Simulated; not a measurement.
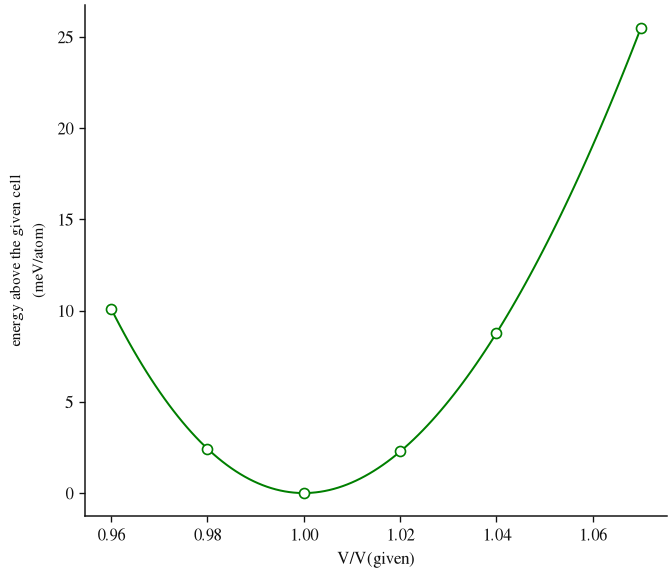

The figure shows the energy above the given cell against V/V(given) for LaSF, space group P4/nmm (No. 129).

Cell as given: a = 4.054 Å, b = 4.054 Å, c = 6.974 Å, α = 90.00°, β = 90.00°, γ = 90.00°; 6 atoms.

Calculation: plane-wave density functional theory, PAW datasets, Gaussian smearing 0.05 eV: equation of state, the given cell scaled in volume with shape and atoms relaxed at each volume (as far as symmetry leaves them free); third-order Birch-Murnaghan fit. Level: r2SCAN, no spin polarisation.

- PAW set: soft_2
- wave cutoff: 500 eV
- k mesh: 6×6×4

V(given) is 19.10 Å³/atom.

Tabulate the plotted points.

| V/V(given) | energy above the given cell (meV/atom) |
| --- | --- |
| 0.96 | 10.10 |
| 0.98 | 2.43 |
| 1.00 | 0.00 |
| 1.02 | 2.28 |
| 1.04 | 8.77 |
| 1.07 | 25.50 |

Timing: 6 of the runs behind this (inputs of 6 atoms) needed 9.6 to 25 s of wall time each (median 19 s), on 4 threads of Arm Neoverse V1. The hosts were shared, and the program was a development build.
